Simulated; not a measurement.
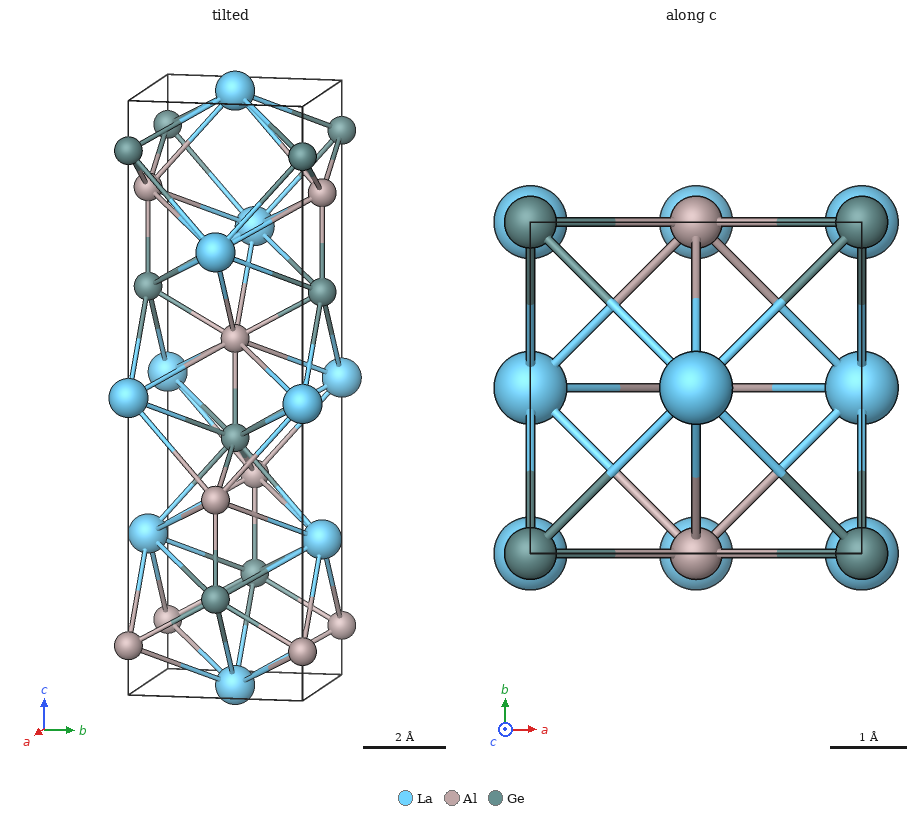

The crystal in a ball-and-stick representation, seen slightly off an axis and along the c axis. Lines trace the edges of the conventional unit cell. Cell: a = 4.38 Å, b = 4.38 Å, c = 14.75 Å, α = 90.00°, β = 90.00°, γ = 90.00°.

Starting structure: a structure as deposited in the Crystallography Open Database. Earlier steps of the study, as a rule a relaxation of our own, may have changed the cell and positions, so they can lie some per cent off the listed ones. An electronic-structure calculation with the program was run on it.

Question: In words:

Answer: It has the composition LaAlGe. Space group: I4_1md (No. 109). Lattice: body-centred tetragonal. Content of the cell: 4 La, 4 Al, 4 Ge (Z = 4). Each La has six Al and six Ge (about 3.3 Å to Al, 3.3 Å to Ge). Al bonds to six La and three Ge (about 3.3 Å to La, 2.5 Å to Ge). The coordination shell of Ge holds six La and three Al (about 3.3 Å to La, 2.5 Å to Al). The bonds build a three-dimensional framework.

All computed values are from the program, DFT r2SCAN, scalar-relativistic, plane waves, PAW. Settings: an energy cutoff of 500 eV, k-points about 0.20 Å⁻¹ apart, Gaussian smearing of 0.05 eV, no spin polarisation.

Question: What does the calculation say: metal or gapped?

Answer: No gap: in this calculation bands cross the Fermi level.

Question: What are the atomic charges by Bader's partition?

Answer: La +1.35 e; Al +0.90 e; Ge -2.25 e.

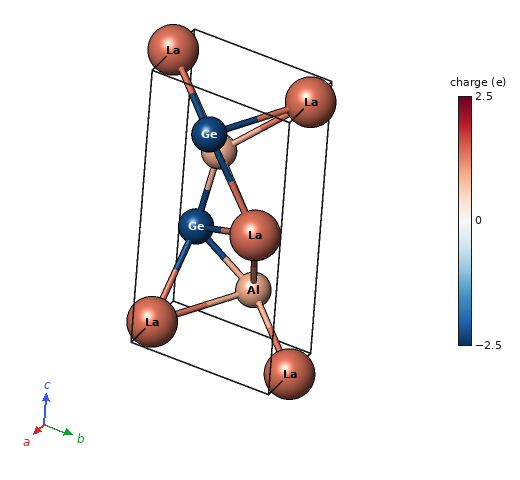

The atoms coloured by those charges. The run's cell of 6 atoms is drawn in a reduced setting, so axes and origin can differ from the first picture.

Question: Does this geometry sit at a stationary point of the energy?

Answer: Yes. The largest force is 0.01 eV/Å. The pressure is 0.0 GPa, close to zero.

Run time: a run of the r2SCAN single point behind this (6 atoms in its input) took 75 s of wall time on 4 threads of Intel Xeon 6975P-C (Granite Rapids), with a peak memory of 2.1 GiB. The command was `dft run input.yaml --threads 4 --pin off --max-ram 8192MiB --backend cpu --events-out ev --progress --plain --runs-dir out`. The host was shared with other jobs. The program was a development build.
